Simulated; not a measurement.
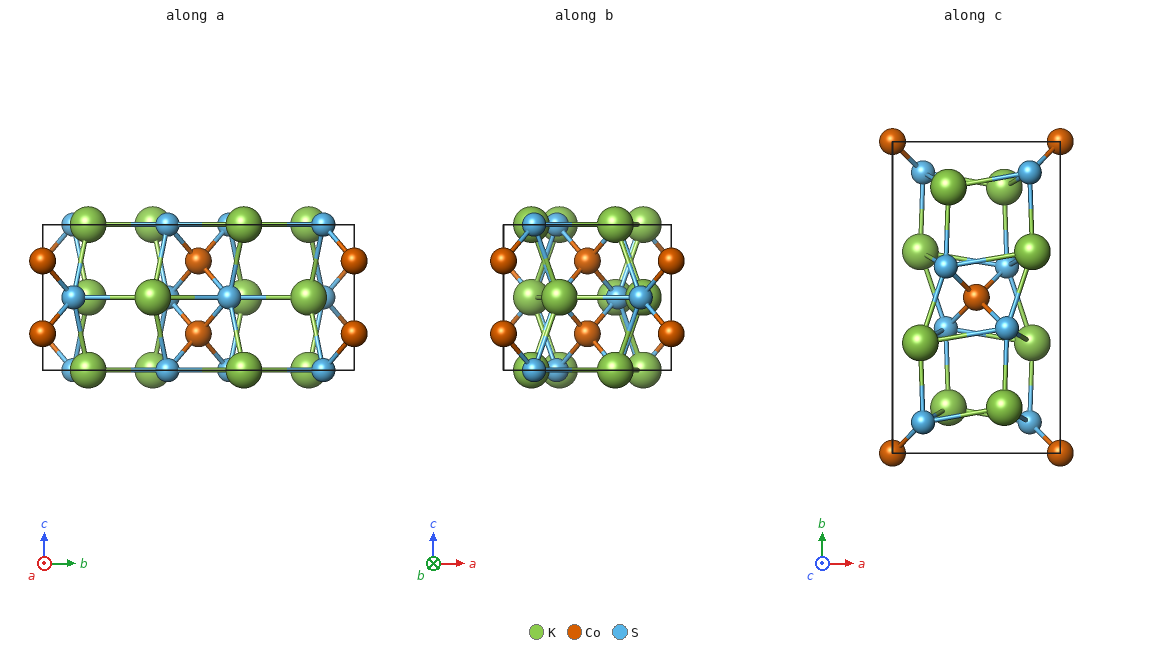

Shown here is a ball-and-stick view of the crystal, taken along the a axis, along the b axis and along the c axis. The edges of the conventional unit cell are marked.

The composition is K2CoS2.

Q: Describe the coordination of Co.

A: Four S in a distorted tetrahedral arrangement.

Q: Is the bonded network molecular, chain-like, layered or three-dimensional?

A: With all bonds counted the structure is a three-dimensional framework. Leaving out the bonds to K, what remains is CoS2 chains along [001].

The model was built from a structure listed in the Materials Project. Atoms and cell were optimised with DFT PBE, scalar-relativistic, plane waves, PAW.

Cost: the PBE cell relaxation behind this (10 atoms in its input) took 24 min of wall time on one thread of Intel Xeon Platinum 8375C (Ice Lake), with a peak memory of 2 GiB. The host was shared, and the program was a development build.
